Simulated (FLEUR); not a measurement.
## NaH: 7 runs along one coordinate

System: NaH (2 atoms in the cell).
Method: Kohn-Sham DFT of a periodic cell, PBEsol, all-electron, no spin polarisation (FLEUR MaX-R8.1 (later development tree)).

The 7 runs differ only in the geometry, by an even scaling of the cell at fixed fractional positions. The structure derives from an entry of the Crystallography Open Database.

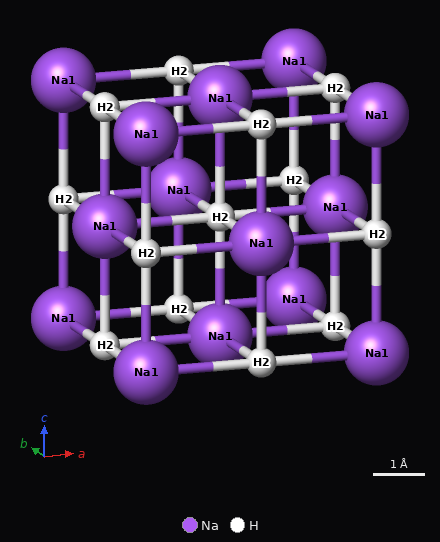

Figure 1. The structure of run 4 (ball-and-stick view of the cell 4 times as large as that of the calculation, set on its symmetry axes, seen slightly off an axis; atoms are numbered from 1 in the order of the input).

**Input of run 4**
```
<?xml version="1.0" encoding="UTF-8" standalone="no"?>
<fleurInput fleurInputVersion="0.39">
   <comment>
      NaH                                                                                                 
   </comment>
   <calculationSetup>
      <cutoffs Kmax="4.1" Gmax="12.7" GmaxXC="12.7" numbands="0"/>
      <scfLoop itmax="60" minDistance="0.00001" maxIterBroyd="15" imix="Anderson" alpha="0.05" precondParam="0.0" spinf="2.0" sdNocoIR="T"/>
      <coreElectrons ctail="T" frcor="F" kcrel="0" coretail_lmax="0"/>
      <xcFunctional name="PBEs" relativisticCorrections="F"/>
      <magnetism jspins="1"/>
      <soc l_soc="F" theta="0.0" phi="0.0" spav="F"/>
      <expertModes spex="0" secvar="F"/>
      <geometryOptimization l_f="F" forcealpha="1.0" forcemix="BFGS" epsdisp="0.00001" epsforce="0.00001"/>
      <ldaU l_linMix="F" mixParam="0.05" spinf="1.0"/>
   </calculationSetup>
   <cell>
      <bzIntegration valenceElectrons="10.0" mode="hist" fermiSmearingEnergy="0.00183747">
         <kPointListSelection listName="default-1"/>
         <!-- k-points included here -->
         <xi:include xmlns:xi="http://www.w3.org/2001/XInclude" href="kpts.xml"> </xi:include>
      </bzIntegration>
      <!-- symmetry operations included here -->
      <xi:include xmlns:xi="http://www.w3.org/2001/XInclude" href="sym.xml"> </xi:include>
      <bulkLattice scale="1.0">
         <bravaisMatrix>
            <row-1>    0.0000000000000000     4.6109317440239996     4.6109317440239996</row-1>
            <row-2>    4.6109317440239996     0.0000000000000000     4.6109317440239996</row-2>
            <row-3>    4.6109317440239996     4.6109317440239996     0.0000000000000000</row-3>
         </bravaisMatrix>
      </bulkLattice>
   </cell>
   <atomSpecies>
      <species name="Sodium (Na)" element="Na" atomicNumber="11">
         <mtSphere radius="2.48" gridPoints="847" logIncrement="0.013"/>
         <atomicCutoffs lmax="10" lnonsphr="10"/>
         <electronConfig flipSpins="F">
            <coreConfig>(1s1/2)</coreConfig>
            <valenceConfig>(2s1/2) (2p1/2) (2p3/2) (3s1/2)</valenceConfig>
            <stateOccupation state="(3s1/2)" spinUp="0.500000" spinDown="0.500000"/>
         </electronConfig>
         <energyParameters s="3" p="2" d="3" f="4"/>
         <lo type="SCLO" l="0" n="2" eDeriv="0"/>
         <lo type="HELO" l="1" n="3" eDeriv="0"/>
         <lo type="HELO" l="1" n="3" eDeriv="1"/>
         <lo type="SCLO" l="2" n="3" eDeriv="2"/>
         <lo type="SCLO" l="3" n="4" eDeriv="2"/>
      </species>
      <species name="Hydrogen (H)" element="H" atomicNumber="1">
         <mtSphere radius="1.66" gridPoints="565" logIncrement="0.015"/>
         <atomicCutoffs lmax="8" lnonsphr="8"/>
         <electronConfig flipSpins="F">
            <coreConfig></coreConfig>
            <valenceConfig>(1s1/2)</valenceConfig>
            <stateOccupation state="(1s1/2)" spinUp="0.500000" spinDown="0.500000"/>
         </electronConfig>
         <energyParameters s="1" p="2" d="3" f="4"/>
         <lo type="SCLO" l="0" n="1" eDeriv="2"/>
         <lo type="SCLO" l="1" n="2" eDeriv="2"/>
      </species>
   </atomSpecies>
   <atomGroups>
      <atomGroup species="Sodium (Na)">
         <relPos label="                   1">.0000000000 .0000000000 .0000000000</relPos>
         <force calculate="T" relaxXYZ="TTT"/>
      </atomGroup>
      <atomGroup species="Hydrogen (H)">
         <relPos label="                   2">1.000/2.000 1.000/2.000 1.000/2.000</relPos>
         <force calculate="T" relaxXYZ="TTT"/>
      </atomGroup>
   </atomGroups>
   <output dos="F" band="F" slice="F">
      <checks vchk="F" cdinf="F"/>
      <bandDOS minEnergy="-.5*Htr" maxEnergy="0.5*Htr" sigma="0.015" storeEVData="T"/>
      <vacuumDOS vacdos="F" integ="F" star="F" nstars="0" locx1="0.0" locy1="0.0" locx2="0.0" locy2="0.0" nstm="0" tworkf="0.0"/>
      <unfoldingBand unfoldBand="F" supercellX="1" supercellY="1" supercellZ="1"/>
      <plotting iplot="0" polar="F">
         <plot TwoD="T" vec1="  1.0  0.0  0.0" vec2="  0.0  1.0  0.0" vec3="  0.0  0.0  1.0" zero="  0.0  0.0  0.0" file="plot"/>
      </plotting>
      <chargeDensitySlicing numkpt="0" minEigenval="0.0" maxEigenval="0.0" nnne="0" pallst="F"/>
      <specialOutput eonly="F"/>
      <moessbauerParams electricFieldGradient="T" isomerShift="T" coreHyperfine="T" valenceHyperfine="T"/>
      <magneticCircularDichroism mcd="F" energyLo="-10.0" energyUp="0.0"/>
   </output>
  <!-- We include the file relax.xml here to enable relaxations (see documentation) -->
  <xi:include xmlns:xi="http://www.w3.org/2001/XInclude" href="relax.xml"> <xi:fallback/> </xi:include>
</fleurInput>
```

Command:
```bash
inpgen -f crystal.txt -profile fastHighL; fleur_MPI
```

Lattice vectors (Å) and fractional positions of run 4:
```
   0.000000    2.440000    2.440000
   2.440000    0.000000    2.440000
   2.440000    2.440000    0.000000
Na  0.000000  0.000000  0.000000
H   0.500000  0.500000  0.500000
```

Run 5 has the same physical settings and fractional positions; its lattice vectors (Å) are:
```
   0.000000    2.456159    2.456159
   2.456159    0.000000    2.456159
   2.456159    2.456159    0.000000
```

**Results, with one run withheld**

| run | volume per atom (Å³) | free energy per atom, from the lowest run given (meV) | gap on the mesh (eV) |
| --- | --- | --- | --- |
| 1 | 13.655 | 0.00 | 3.93 |
| 2 | 13.946 | 0.15 | 3.89 |
| 3 | 14.236 | 1.17 | 3.86 |
| 4 | 14.527 | 2.96 | 3.82 |
| 5 | 14.817 | ? | ? |
| 6 | 15.108 | 8.59 | 3.75 |
| 7 | 15.398 | 12.30 | 3.72 |

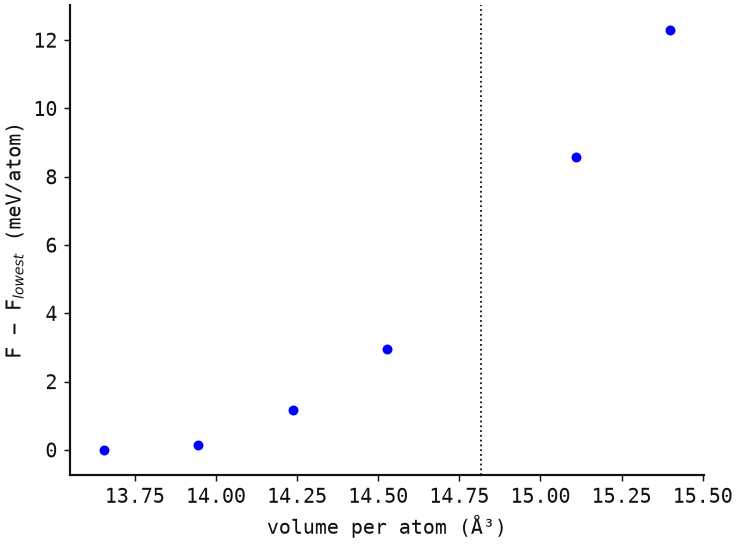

Figure 2. Free energy per atom of the runs given; the dotted line marks run 5.

Estimate the energy of run 5 from the others.

A cubic polynomial in V^(−2/3) (the Birch–Murnaghan form), fitted to the 6 runs given, misses them by under 0.01 meV per atom. With x = V^(−2/3) − 0.16851 Å⁻², it reads F = 2.4576 − 878.18 x + 77265 x² − 68815 x³ (meV per atom). At run 5 it gives 5.45 meV per atom, and the run itself gives 5.45. The fit has its minimum at 13.750 Å³ per atom, where V d²F/dV² gives 23.9 GPa: the bulk modulus at this level, since symmetry fixes the shape and the positions. The gap on the mesh goes, without turning, from 3.93 eV in run 1 to 3.72 eV in run 7; run 5 has 3.79 eV. These are gaps of this functional on this mesh, which can miss the band edges; they aren't the measured gap.

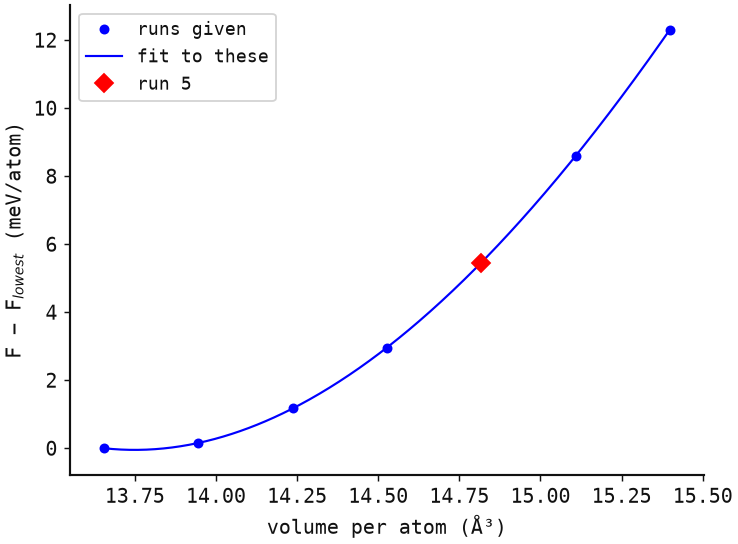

Figure 3. The fit and the withheld run.

**End of the output (run 5)**
```
[...]

 Iteration:     7   Distance:       0.06172140 me/bohr^3
Nuclear radius smaller than smallest radial mesh point for atom type 2 -- skipping its core isomer shift
Nuclear radius smaller than smallest radial mesh point for atom type 2 -- skipping its isomer shift

 Iteration:     8   Distance:       0.00557906 me/bohr^3
Nuclear radius smaller than smallest radial mesh point for atom type 2 -- skipping its core isomer shift
Nuclear radius smaller than smallest radial mesh point for atom type 2 -- skipping its isomer shift

 Iteration:     9   Distance:       0.00579578 me/bohr^3
Nuclear radius smaller than smallest radial mesh point for atom type 2 -- skipping its core isomer shift
Nuclear radius smaller than smallest radial mesh point for atom type 2 -- skipping its isomer shift

 Iteration:    10   Distance:       0.00082050 me/bohr^3
Nuclear radius smaller than smallest radial mesh point for atom type 2 -- skipping its core isomer shift
Nuclear radius smaller than smallest radial mesh point for atom type 2 -- skipping its isomer shift

 Iteration:    11   Distance:       0.00109046 me/bohr^3
Nuclear radius smaller than smallest radial mesh point for atom type 2 -- skipping its core isomer shift
Nuclear radius smaller than smallest radial mesh point for atom type 2 -- skipping its isomer shift

 Iteration:    12   Distance:       0.00002681 me/bohr^3
Nuclear radius smaller than smallest radial mesh point for atom type 2 -- skipping its core isomer shift
Nuclear radius smaller than smallest radial mesh point for atom type 2 -- skipping its isomer shift

 Iteration:    13   Distance:       0.00004984 me/bohr^3
Nuclear radius smaller than smallest radial mesh point for atom type 2 -- skipping its core isomer shift
Nuclear radius smaller than smallest radial mesh point for atom type 2 -- skipping its isomer shift

 Iteration:    14   Distance:       0.00000086 me/bohr^3

 ********************************************************************
 Run finished successfully
 Stop message:
   all done
 ********************************************************************
```

Wall time of the runs with 2 atoms in the input: PBEsol single point, 18 s; PBEsol equation of state (6 runs), 16 to 19 s each. They ran on one thread of Arm Neoverse V2. This isn't a like-for-like benchmark. The hosts were shared, so the times are rough.
